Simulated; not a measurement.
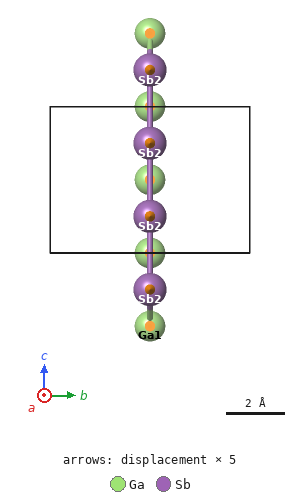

This is a relaxation of a wire of composition GaSb. The starting structure is drawn; orange arrows show the displacements (the part carried along by the change of the cell is left out), magnified 5 times.

Style: ball-and-stick. Shown: the 2 repeat of the cell, with the vacuum cut short, along the a axis.

Case: strip chain of atoms.

Level of theory: DFT PBE, scalar-relativistic, plane waves, PAW.

Input file:
```yaml
crystal:
  lattice:
    - [11.2, 0.0, 0.0]
    - [0.0, 9.3, 0.0]
    - [0.0, 0.0, 2.5669012757]
  atoms:
    - { symbol: Ga, position: [0.4027033715, 0.5, 0.0], spin: 0.5 }
    - { symbol: Sb, position: [0.5972966285, 0.5, 0.5], spin: 0.5 }
basis:
  ecutwfc: 420
kpoints:
  mp_grid: { grid: [1, 1, 25] }
hamiltonian:
  xc: pbe
scf:
  occupations: { method: gaussian, width: 0.05 }
output:
  forces: true
  stress: true
  eigenvalues: true
  populations: true
  write_density: true
  write_potential: true
  elf: true
  volumetric_format: npy
magnetization:
  spin_polarized: true
relax:
  adjacent_minimum: "off"
  f_tol: 0.01
  max_steps: 45
  cell: { fix: [a, b, alpha, beta, gamma], stress_tol: 0.03 }
```

Launched with:
```bash
dft run input.yaml --threads 2 --pin off --max-ram 5120MiB --backend cpu --events-out ev --progress --plain --runs-dir out
```

Q: What happened in the run?

A: The largest moves relative to the structure's centre, 0.17 Å, are those of Ga1 and Sb2. By element the largest moves are Ga 0.17 Å, Sb 0.17 Å. Along the periodic axis the drawn cell goes c 5.134 → 5.813 Å (+13.2 %). Among the contacts that change: Ga1–Sb2 2.529 → 2.902 Å, Sb2–Sb2 2.567 → 2.906 Å, Ga1–Ga1 2.567 → 2.906 Å. Over 5 accepted moves (7 points after the start) the energy falls by 1.075 eV per cell of the calculation. The largest force component goes from 3.4 to 0.00032 eV/Å. At 2 points the geometry stayed and the basis and grid were re-selected for the new cell (energy shift of 3.3 meV per cell of the calculation at most each time). The program noted that the starting moments weren't kept. The run may lie on a higher electronic state than the lowest, so the end point isn't shown to be the ground-state structure. The run took 49 s on 2 threads of AMD EPYC 9R45 (Zen 5), on a shared host, peak memory 0.63 GiB.

Limits of the set-up: the k-point mesh may be coarse for a cell with partly filled bands.
